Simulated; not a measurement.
## Single-point calculation, with input and output: Al₁₅Ga₈ReN₂₄ (charge +1) (part 1 of 2)

System: Al₁₅Ga₈ReN₂₄ (defect cell, 48 atoms in the cell, total charge +1).
Method: DFT PBE, scalar-relativistic, plane waves, PAW, spin-polarised.

The structure derives from a Materials Project entry. Figures and captions count atoms from 1; the log counts them from 0 in places.

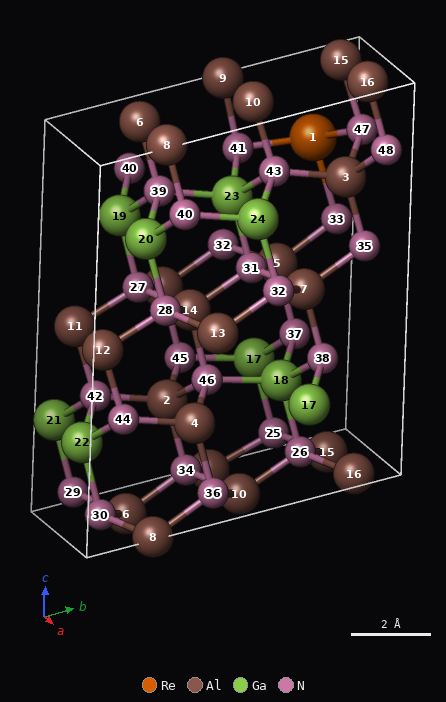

Figure 1. The structure (ball-and-stick view of the cell of the calculation, seen slightly off an axis; atoms are numbered from 1 in the order of the input).

Summary:

| quantity | value |
| --- | --- |
| outcome | converged |
| electrons treated | 283 |
| free energy | −58464.9427 eV |
| Fermi energy | 10.384 eV |
| gap on the k-point mesh | 0.12 eV |
| net moment of the cell | 1.00 μB |
| integrated absolute moment | 1.08 μB |
| largest force (length of the vector) | 1.457 eV/Å |
| hardware | 4 threads of Arm Neoverse N1, 98 GiB of memory available, shared host |
| wall time | 5.3 min (CPU time 21 min) |
| peak memory | 2.3 GiB |

Remarks:

Spin–orbit coupling is left out, which matters for Re. The k-point mesh may be coarse for a cell of this size, so the results may not be converged.

Input file:
```yaml
crystal:
  lattice:
    - [1.0e-06, -6.264317, -1.0e-06]
    - [-3.843322, -1.566079, -7.167839]
    - [7.635524, -1.566079, -7.167839]
  atoms:
    - { symbol: Re, position: [0.091746758, 0.8457356557, 0.7870208156], spin: 0.2 }
    - { symbol: Al, position: [0.3483332554, 0.3598032229, 0.2495792308] }
    - { symbol: Al, position: [0.5992500512, 0.8621941616, 0.7421599976] }
    - { symbol: Al, position: [0.8458692438, 0.3601989822, 0.2491164864] }
    - { symbol: Al, position: [0.1924411774, 0.726013366, 0.5024124833] }
    - { symbol: Al, position: [0.4449520504, 0.2230113086, 2.34358e-05] }
    - { symbol: Al, position: [0.6956373246, 0.7244470122, 0.4965802193] }
    - { symbol: Al, position: [0.9436036028, 0.221374501, -0.000101531] }
    - { symbol: Al, position: [0.1118745982, 0.5461894573, 0.0043688343] }
    - { symbol: Al, position: [0.6106802039, 0.5547855217, 0.0003126926] }
    - { symbol: Al, position: [0.3582175206, 0.0536720911, 0.5035620724] }
    - { symbol: Al, position: [0.8647909025, 0.0535775936, 0.5027711194] }
    - { symbol: Al, position: [0.0293514485, 0.3912556696, 0.4934080832] }
    - { symbol: Al, position: [0.5289567854, 0.3908164705, 0.4943906621] }
    - { symbol: Al, position: [0.2824255068, 0.8914564633, 0.9971442391] }
    - { symbol: Al, position: [0.770903721, 0.8906602886, 0.9994642749] }
    - { symbol: Ga, position: [0.0149247395, 0.6955298202, 0.2454126585] }
    - { symbol: Ga, position: [0.5121733048, 0.6932060877, 0.2488114572] }
    - { symbol: Ga, position: [0.2659823386, 0.2021947992, 0.7440608412] }
    - { symbol: Ga, position: [0.7614270564, 0.1984450238, 0.7435412929] }
    - { symbol: Ga, position: [0.1797326219, 0.0306191314, 0.2486439837] }
    - { symbol: Ga, position: [0.67913733, 0.0311463639, 0.2500041898] }
    - { symbol: Ga, position: [0.4360062974, 0.5294375749, 0.7435465066] }
    - { symbol: Ga, position: [0.9266792583, 0.5257280012, 0.7441038848] }
    - { symbol: "N", position: [0.0471487789, 0.7612283868, 0.0457157651] }
    - { symbol: "N", position: [0.5447600514, 0.7573501736, 0.0567983954] }
    - { symbol: "N", position: [0.2967608905, 0.2633424628, 0.5518759116] }
    - { symbol: "N", position: [0.7970783533, 0.262755214, 0.5515017223] }
    - { symbol: "N", position: [0.2132009373, 0.093252528, 0.0552239707] }
    - { symbol: "N", position: [0.7124550402, 0.092331875, 0.0566118232] }
    - { symbol: "N", position: [0.4649469537, 0.5941699388, 0.55124836] }
    - { symbol: "N", position: [0.9633450436, 0.5928939342, 0.5518151615] }
    - { symbol: "N", position: [0.1281516574, 0.9237482447, 0.5669743856], spin: 0.2 }
    - { symbol: "N", position: [0.3814381542, 0.4220987347, 0.0621019715] }
    - { symbol: "N", position: [0.6307026087, 0.9247530307, 0.5568726877] }
    - { symbol: "N", position: [0.8760754451, 0.421599903, 0.0614880057] }
    - { symbol: "N", position: [0.222935932, 0.7852370009, 0.3139475503] }
    - { symbol: "N", position: [0.7260587228, 0.785493899, 0.3104690089] }
    - { symbol: "N", position: [0.4766669886, 0.2873829283, 0.8135898429] }
    - { symbol: "N", position: [0.9735491299, 0.2815645506, 0.8131877122] }
    - { symbol: "N", position: [0.1445723696, 0.5959219527, 0.8187400478], spin: 0.2 }
    - { symbol: "N", position: [0.3888555239, 0.1220640973, 0.315323528] }
    - { symbol: "N", position: [0.640515871, 0.6249568264, 0.8117758979] }
    - { symbol: "N", position: [0.8912007285, 0.1225843908, 0.3147069832] }
    - { symbol: "N", position: [0.0607452303, 0.4490992435, 0.3054709388] }
    - { symbol: "N", position: [0.5604716746, 0.4467984209, 0.3085591446] }
    - { symbol: "N", position: [0.3301959417, 0.9584517471, 0.8113267715], spin: 0.2 }
    - { symbol: "N", position: [0.7852473804, 0.9558011958, 0.8135327427], spin: 0.2 }
magnetization:
  spin_polarized: true
total_charge: 1
basis:
  ecutwfc: 420
  fft_grid_basis: typed
kpoints:
  mp_grid: { grid: [2, 2, 1] }
hamiltonian:
  xc: pbe
  pseudopotentials: { kind: paw }
scf:
  occupations: { method: gaussian, width: 0.05 }
output:
  forces: true
  stress: false
  eigenvalues: true
  bader: true
  write_density: true
  volumetric_format: npy
  populations: true
```

Launched with:
```bash
dft run input.yaml --threads 4 --pin off --max-ram 10240MiB --backend cpu --events-out ev --progress --plain --runs-dir out
```

Output:
```
Engine: dft, aarch64-unknown-linux-gnu
Pseudopotentials: kind: paw
Pseudopotential: Re, paw, valence charge 15, recommended cutoff 420 eV (normal), Re.paw
Pseudopotential: Al, paw, valence charge 3, recommended cutoff 420 eV (normal), Al.paw
Pseudopotential: Ga, paw, valence charge 13, recommended cutoff 420 eV (normal), Ga.paw
Pseudopotential: N, paw, valence charge 5, recommended cutoff 420 eV (normal), N.paw
Functional definition: PBE
  parameter kappa = 0.804
  parameter beta = 0.06672455060314922
  exchange = pbe_x(kappa = kappa, mu = beta*pi^2/3)
  correlation = pbe_c(beta = beta)
Crystal: 48 atoms, lattice volume = 515.419 Å³
Basis set: ecut = 420 eV, 10085 PW (Γ), exchange–correlation on 90×120×144 points (8 copies of the dense FFT grid, shifted against one another)
Bands: 190, of which v1, the nominal top of the filled ones, is band 142 counted from 1 (141 counted from 0)
Symmetry: 1 space group operations
Space group: P1 (ITA 1), of the structure as read, at distance tolerance 8.0e-5 Å
Magnetic group: BNS 1.1 (UNI 1), of the structure as read, at distance tolerance 8.0e-5 Å
k-points: 4
Non-local potential: Re, projectors of the file, l = 0: 3, l = 1: 2, l = 2: 2, l = 3: 1
Non-local potential: Al, projectors of the file, l = 0: 2, l = 1: 2, l = 2: 1
Non-local potential: Ga, projectors of the file, l = 0: 2, l = 1: 2, l = 2: 3, l = 3: 1
Non-local potential: N, projectors of the file, l = 0: 2, l = 1: 2, l = 2: 1
PAW form: soft (Blöchl's): semilocal exchange-correlation on the pseudo side does not see the compensation charge
PAW one-centre angular grid: Re, 590 points (default); XC on 64 Gauss nodes
PAW one-centre angular grid: Al, 110 points (default); XC on 64 Gauss nodes
PAW one-centre angular grid: Ga, 590 points (default); XC on 64 Gauss nodes
PAW one-centre angular grid: N, 110 points (default); XC on 64 Gauss nodes
Initial density: superposition of atomic densities (chi_scale 0.1, normalization cell, long waves kept (reshape's long-wave potential 0.23 eV rms))
Starting moments: Σ|m| = 1 μB on 5 of 48 sites
Initial wavefunctions: pseudopotential atomic-orbital guess
Functional: x = pbe(κ = 0.804, μ = 0.2195149727645171), c = pbe(β = 0.06672455060314922)
SCF iter   1: F=—  HF=-58473.060905 eV  |F-HF|=—  |Δ(HF+E_count)|=         —  Δρ=6.49e-2 (↑6.49e-2 ↓6.42e-2)  dr2=9.24e1  dr2_m=1.59e-1  M=1.032 μB ∫|m|=1.062 μB  β_m=0.30  ethr=3.10e-3  ⟨swp⟩=6.0  Hψ=5905  notcnv=0  defer=83
Mixer restart at iter 1: flushing history
preconditioner: auto → Resta (q_TF=auto, 2.469 Å⁻¹)  ε∞=3.9  [insulator: Δε(μ)=0.079 eV  Ē_g=15.928 eV  σ=0.050 eV  W_gap=0.72  n_scr=138 (ndim 8)  ℏωp=27.1 eV  f_vac=0.000  D(μ)=4.43/eV (n_scr^D=18)  ε∞_Penn≈3.9]
spin=Collinear: Resta preconditioning applied to the charge; magnetization (m = ρ↑ − ρ↓) channel mixes plain (no charge-response kernel on spin).
SCF iter   2: F=—  HF=-58459.779933 eV  |F-HF|=—  |Δ(HF+E_count)|=    1.33e1  Δρ=3.48e-2 (↑3.48e-2 ↓3.44e-2)  dr2=2.49e1  dr2_m=7.91e-2  M=1.000 μB ∫|m|=1.032 μB  β_m=0.44  ethr=3.10e-3  ⟨swp⟩=2.0  Hψ=2880  notcnv=0  defer=338
SCF iter   3: F=—  HF=-58463.212616 eV  |F-HF|=—  |Δ(HF+E_count)|=    3.43e0  Δρ=1.43e-2 (↑1.40e-2 ↓1.43e-2)  dr2=3.05e0  dr2_m=1.63e-2  M=1.000 μB ∫|m|=1.052 μB  β_m=0.69  ethr=3.10e-3  ⟨swp⟩=2.1  Hψ=2877  notcnv=0  defer=348
SCF iter   4: F=—  HF=-58464.895335 eV  |F-HF|=—  |Δ(HF+E_count)|=    1.68e0  Δρ=3.00e-3 (↑3.00e-3 ↓2.83e-3)  dr2=1.32e-1  dr2_m=3.13e-4  M=1.000 μB ∫|m|=1.074 μB  β_m=0.79  ethr=1.08e-3  ⟨swp⟩=2.1  Hψ=2659  notcnv=0  defer=348
SCF iter   5: F=—  HF=-58464.934066 eV  |F-HF|=—  |Δ(HF+E_count)|=   3.87e-2  Δρ=1.06e-3 (↑1.06e-3 ↓1.05e-3)  dr2=1.99e-2  dr2_m=1.18e-5  M=1.000 μB ∫|m|=1.076 μB  β_m=0.81  ethr=4.66e-5  ⟨swp⟩=2.5  Hψ=2738  notcnv=0  defer=342
SCF iter   6: F=—  HF=-58464.942909 eV  |F-HF|=—  |Δ(HF+E_count)|=   8.84e-3  Δρ=5.45e-4 (↑5.45e-4 ↓5.43e-4)  dr2=5.27e-3  dr2_m=7.30e-6  M=1.000 μB ∫|m|=1.076 μB  β_m=0.71  ethr=7.01e-6  ⟨swp⟩=2.0  Hψ=2611  notcnv=0  defer=342
SCF iter   7: F=—  HF=-58464.942207 eV  |F-HF|=—  |Δ(HF+E_count)|=   7.01e-4  Δρ=1.48e-4 (↑1.44e-4 ↓1.48e-4)  dr2=4.00e-4  dr2_m=2.81e-6  M=1.000 μB ∫|m|=1.076 μB  β_m=0.83  ethr=1.86e-6  ⟨swp⟩=2.0  Hψ=2581  notcnv=0  defer=342
SCF iter   8: F=—  HF=-58464.942559 eV  |F-HF|=—  |Δ(HF+E_count)|=   3.52e-4  Δρ=7.88e-5 (↑7.61e-5 ↓7.88e-5)  dr2=1.12e-4  dr2_m=6.03e-7  M=1.000 μB ∫|m|=1.076 μB  β_m=0.72  ethr=1.41e-7  ⟨swp⟩=2.0  Hψ=2619  notcnv=0  defer=342
SCF iter   9: F=—  HF=-58464.942550 eV  |F-HF|=—  |Δ(HF+E_count)|=   9.20e-6  Δρ=2.71e-5 (↑1.88e-5 ↓2.71e-5)  dr2=7.38e-6  dr2_m=5.16e-7  M=1.000 μB ∫|m|=1.076 μB  β_m=0.76  ethr=3.95e-8  ⟨swp⟩=2.0  Hψ=2567  notcnv=0  defer=342
SCF iter  10: F=—  HF=-58464.942689 eV  |F-HF|=—  |Δ(HF+E_count)|=   1.39e-4  Δρ=1.67e-5 (↑8.78e-6 ↓1.67e-5)  dr2=1.66e-6  dr2_m=2.85e-7  M=1.000 μB ∫|m|=1.076 μB  β_m=0.88  ethr=2.61e-9  ⟨swp⟩=2.0  Hψ=2652  notcnv=0  defer=342
SCF iter  11: F=—  HF=-58464.942690 eV  |F-HF|=—  |Δ(HF+E_count)|=   9.03e-7  Δρ=1.26e-5 (↑5.32e-6 ↓1.26e-5)  dr2=8.31e-7  dr2_m=1.76e-7  M=1.000 μB ∫|m|=1.076 μB  β_m=0.93  ethr=5.87e-10  ⟨swp⟩=2.0  Hψ=2652  notcnv=0  defer=342
SCF iter  12: F=—  HF=-58464.942690 eV  |F-HF|=—  |Δ(HF+E_count)|=   2.50e-7  Δρ=9.58e-6 (↑3.79e-6 ↓9.58e-6)  dr2=4.43e-7  dr2_m=1.04e-7  M=1.000 μB ∫|m|=1.076 μB  β_m=0.97  ethr=2.94e-10  ⟨swp⟩=2.0  Hψ=2652  notcnv=0  defer=342
SCF iter  13: F=—  HF=-58464.942691 eV  |F-HF|=—  |Δ(HF+E_count)|=   2.23e-7  Δρ=6.18e-6 (↑2.01e-6 ↓6.18e-6)  dr2=1.51e-7  dr2_m=4.61e-8  M=1.000 μB ∫|m|=1.076 μB  β_m=0.98  ethr=1.56e-10  ⟨swp⟩=2.5  Hψ=2662  notcnv=0  defer=342
SCF iter  14: F=—  HF=-58464.942691 eV  |F-HF|=—  |Δ(HF+E_count)|=   1.87e-7  Δρ=3.43e-6 (↑2.09e-6 ↓3.43e-6)  dr2=9.96e-8  dr2_m=1.00e-8  M=1.000 μB ∫|m|=1.076 μB  β_m=0.89  ethr=5.35e-11  ⟨swp⟩=2.5  Hψ=2664  notcnv=0  defer=342
SCF iter  15: F=—  HF=-58464.942691 eV  |F-HF|=—  |Δ(HF+E_count)|=   2.31e-8  Δρ=1.02e-6 (↑7.84e-7 ↓1.02e-6)  dr2=1.17e-8  dr2_m=5.77e-10  M=1.000 μB ∫|m|=1.076 μB  β_m=0.82  ethr=3.52e-11  ⟨swp⟩=2.5  Hψ=2664  notcnv=0  defer=342
SCF iter  16: F=-58464.942691 eV  HF=-58464.942691 eV  |F-HF|=8.73e-11  |Δ(HF+E_count)|=   2.26e-9  Δρ=2.22e-7 (↑2.05e-7 ↓2.22e-7)  dr2=7.14e-10  dr2_m=1.79e-11  M=1.000 μB ∫|m|=1.076 μB  ethr=4.14e-12  ⟨swp⟩=11.5  Hψ=8396  notcnv=0
SCF 1 converged in 16 iterations: F = -58464.942691 eV  dr2 = 7.14e-10
  greatest PAW one-centre occupation: 1.000 electrons in one spin orbital (limit 2), on the Re atom at site 0 (counted from 0), in its partial waves of l = 0
```

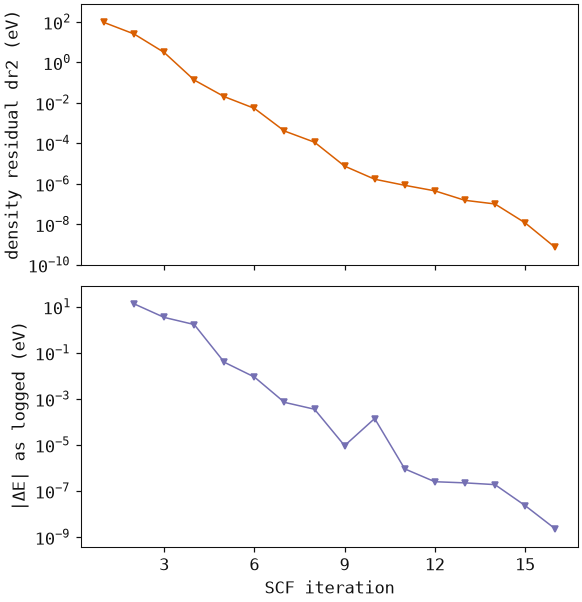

Figure 2. Convergence of the self-consistent field: density residual dr2 and size of the energy change against the SCF iteration. The residual falls at every step.

```
SCF converged after 16 iterations
Magnetization: 1.0000 μB (142.0000 up, 141.0000 down)
Absolute magnetization: 1.0793 μB (∫|ρ↑−ρ↓|, with the PAW one-centre terms)
Spin contamination: 0.0040 ħ² per cell (⟨S²⟩ above its minimum at these occupations)
Per-site moments (μB) at R_I (Å): [(0.406342590761397, 0.813520394312303), (5.701402701669345e-5, 0.7743934153509251), (0.0011986142764385712, 0.7671973485450424), (6.291500041972738e-5, 0.7739330949016396), (0.0010760777600901008, 0.7830128516185499), (-5.962465555905436e-7, 0.7780315060679329), (1.6381609853617277e-5, 0.7766520224151922), (2.2371873195312707e-5, 0.779185425948413), (0.002199243989116416, 0.7756984046903902), (3.528970340543891e-5, 0.7792253401946199), (0.00115985446031258, 0.7807883527424069), (0.0010320731276084708, 0.7819025780500577), (4.9412502834131315e-5, 0.7806232421009971), (4.743394236529692e-5, 0.7757329102144271), (0.0020159392622904862, 0.7770093626973301), (0.0019583668086485006, 0.777048308864036), (-0.00013970103567718524, 0.7947724899721604), (-2.035926878050333e-5, 0.7967182790730103), (0.0013968975907347892, 0.7946809791594638), (0.0013364107615708133, 0.7925656475008762), (5.120468869296962e-5, 0.7972836950579424), (8.253983616078436e-5, 0.7975528239513581), (0.0014728108174854886, 0.7899058595203611), (0.0015066235730358882, 0.7936180995304898), (0.004008542280417202, 0.7867998738902856), (0.0024674530022513914, 0.7780242841254927), (0.0025143505142395674, 0.778415565390289), (0.0020771072422832246, 0.7805337702519008), (0.0015180807736548958, 0.7805770119517683), (0.0017361758285271449, 0.7780791950253937), (0.002490042632928149, 0.7806248243165599), (0.002180169174875645, 0.7807735995981672), (0.01711710162597173, 0.7807883527424069), (0.002816092815661013, 0.7804641566011322), (0.001638711815458068, 0.7732121688578185), (0.002774026418979561, 0.780079592525087), (0.001162359122067164, 0.786568699469941), (0.0003752709274458838, 0.7766520224151922), (-8.086946959719349e-5, 0.7780315060679329), (0.0007520584945757337, 0.779185425948413), (0.02980118044820192, 0.7756984046903902), (0.00020733313723649542, 0.7743934153509251), (0.00032222461292407865, 0.7746646458469822), (0.000760229705785347, 0.7739330949016396), (-0.00013583097511602051, 0.7791638683298578), (0.00022898549711572873, 0.7754663222466706), (0.03257117874046487, 0.7679067875616593), (0.029007919929139977, 0.7671973485450424)]
Free energy (F): -58464.942691 eV
Harris-Foulkes:  -58464.942691 eV  (|F-HF|=8.73e-11)
Internal energy: -58464.939076 eV  (E = F + TS)
E sigma→0 (E₀):  -58464.940883 eV
Entropy (-TS):   -0.003615 eV (-0.075 meV/atom)
Fermi energy:    10.384053 eV
--- Per-component energies (eV) ---
  E_band       = -75.980791
  E_kinetic    = 5034.164917
  E_local      = -24725.751270  (includes V_loc(G=0)·N_el)
  E_nonlocal   = 4723.143973
  E_hartree    = 10982.142575
  E_xc         = -3012.643981
  E_vxc        = -3061.055290  (∫ρ·V_xc dr)
  E_paw        = -34677.033661  (= ΣΔE_a)
  E_vpaw       = -4010.770304  (= ΣTr[D̂ρ^β])
  E_aug_tail   = 0.001597  (compensation charges beyond the density's cutoff)
  E_ewald      = -16788.963228
  E_smearing   = -0.003615  (= −TS)
  E_closure    = -0.000000  (closes the sum)
  E_deformation_potential = 17.956983  (in the stress; not in F)
  Σ components = -58464.942691   (vs F -58464.942691, Δ=0.00e0)
--- Forces (eV/Å), atoms counted from 1 ---
  atom   1  Re    -0.95896806    -0.07057782     0.69400253
  atom   2  Al     0.06881391    -0.00873973    -0.06851709
  atom   3  Al    -0.03583422     0.00088351     0.62954663
  atom   4  Al     0.06577156     0.00538810    -0.06413053
  atom   5  Al    -0.12902750     0.00767206     0.63809427
  atom   6  Al     0.20183818    -0.01756487    -0.12428850
  atom   7  Al    -0.09834181    -0.00958498     0.14849441
  atom   8  Al     0.17816981     0.01993419    -0.15880099
  atom   9  Al     1.03684174     0.01646400    -0.01629034
  atom  10  Al     0.31684804    -0.00431936     0.01735858
  atom  11  Al    -0.51904449    -0.38498925    -0.05327703
  atom  12  Al    -0.51999103     0.39100756    -0.05485271
  atom  13  Al    -0.13356135    -0.00743046     0.04707453
  atom  14  Al    -0.14662265     0.00763278     0.10759243
  atom  15  Al     0.68215759    -0.37739679    -0.71659355
  atom  16  Al     0.65363118     0.35815901    -0.66657662
  atom  17  Ga     0.41822274     0.02054857    -0.19105600
  atom  18  Ga     0.15476167    -0.02247804    -0.04067943
  atom  19  Ga    -0.49200780     0.04533827    -0.38112762
  atom  20  Ga    -0.54240308    -0.03294637    -0.41883806
  atom  21  Ga    -0.02451485    -0.00892719    -0.00926694
  atom  22  Ga     0.06963418     0.00359818    -0.02449762
  atom  23  Ga    -0.11080660    -0.51837020     0.39237209
  atom  24  Ga    -0.08657373     0.51170286     0.39556164
  atom  25  N     -0.82340950    -0.01988512     0.43911475
  atom  26  N     -0.36255882     0.00929754     0.09212396
  atom  27  N      0.34957244     0.04670916     0.03502574
  atom  28  N      0.33791237    -0.05266645     0.02518175
  atom  29  N     -0.14356111     0.02026875     0.25544954
  atom  30  N     -0.14934765    -0.02802588     0.23660277
  atom  31  N      0.17508523     0.10732024    -0.25838825
  atom  32  N      0.18331435    -0.11399742    -0.26635079
  atom  33  N      1.10066221     0.01667616    -0.50105344
  atom  34  N     -0.30326616     0.09127974     0.04875210
  atom  35  N      0.27199777    -0.00204856    -0.21911191
  atom  36  N     -0.30538680    -0.11207842     0.04317136
  atom  37  N      0.00117912     0.00822137    -0.06440249
  atom  38  N     -0.04964680    -0.03029850     0.04515551
  atom  39  N     -0.01030993     0.10070651     0.10556028
  atom  40  N     -0.02474395    -0.08946293     0.06738619
  atom  41  N     -0.81644794     0.01431713    -1.20633330
  atom  42  N      0.13585079     0.07601411     0.00708676
  atom  43  N     -0.10903601     0.00396671    -0.12013463
  atom  44  N      0.13181481    -0.06418786     0.01634557
  atom  45  N     -0.08074828     0.00171143    -0.04023172
  atom  46  N     -0.02157273     0.00754463    -0.02884244
  atom  47  N      0.25607288     1.02498640     0.62031407
  atom  48  N      0.20758212    -0.94137682     0.58625694
  max |Σ_I F_I| component: 1.76e-5 eV/Å
--- Band table (eV; the first three rows and the last of 8) ---
```
